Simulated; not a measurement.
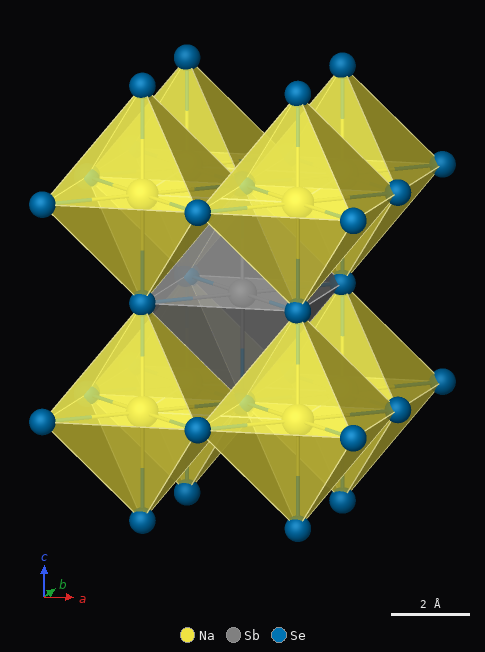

Reference structure: a symmetric starting cell of NaSbSe₂. A polyhedral model of the cell of the calculation, seen slightly off an axis.

Computed with DFT PBE, scalar-relativistic, plane waves, PAW. Settings: plane-wave cutoff 420 eV; k-point mesh 10 × 10 × 8; occupations gaussian; smearing width 0.1 eV; no spin polarisation.

Change: The cell is strained by +4.0 % along c and −5.0 % across it (volume −6.0 %), the atoms keeping their fractional coordinates. No relaxation follows. The starting cell wasn't computed here and needn't be at equilibrium, so the pressure needn't be due to the change alone.

Q: Predict the response.

A: Near-neighbour distances before and after: Sb–Se 2.957 → 2.810 Å, Na–Se 2.957 → 2.810 Å, Na–Se 2.857 → 2.973 Å, Sb–Se 2.857 → 2.973 Å. The space group stays P4/mmm (No. 123). The pressure is 4.1 GPa (not all of it need come from the change, since the unchanged cell can be under pressure at this level too). The principal stresses (compression positive) are −3.2 GPa along c and 7.7 GPa across it. All forces vanish by symmetry.

The changed structure in the same view:

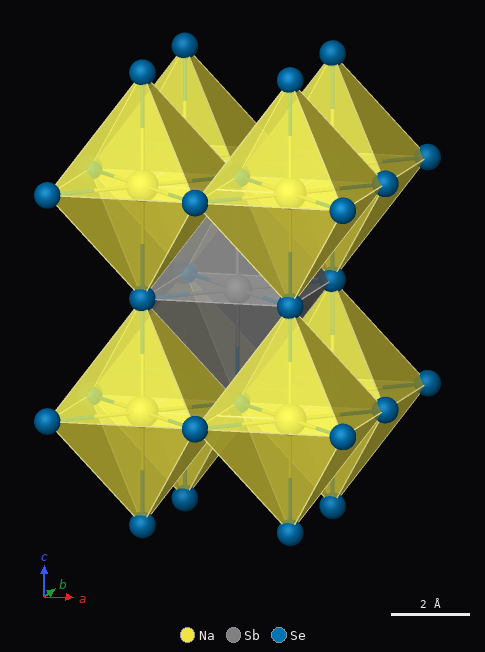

Cost: the PBE single point behind this (4 atoms in its input) took 20 s on one thread (processor not recorded). Launch command: `dft run input.yaml --threads 1 --pin off --max-ram 1331MiB --backend cpu --events-out ev --progress --plain --runs-dir out`. The program was a development build.
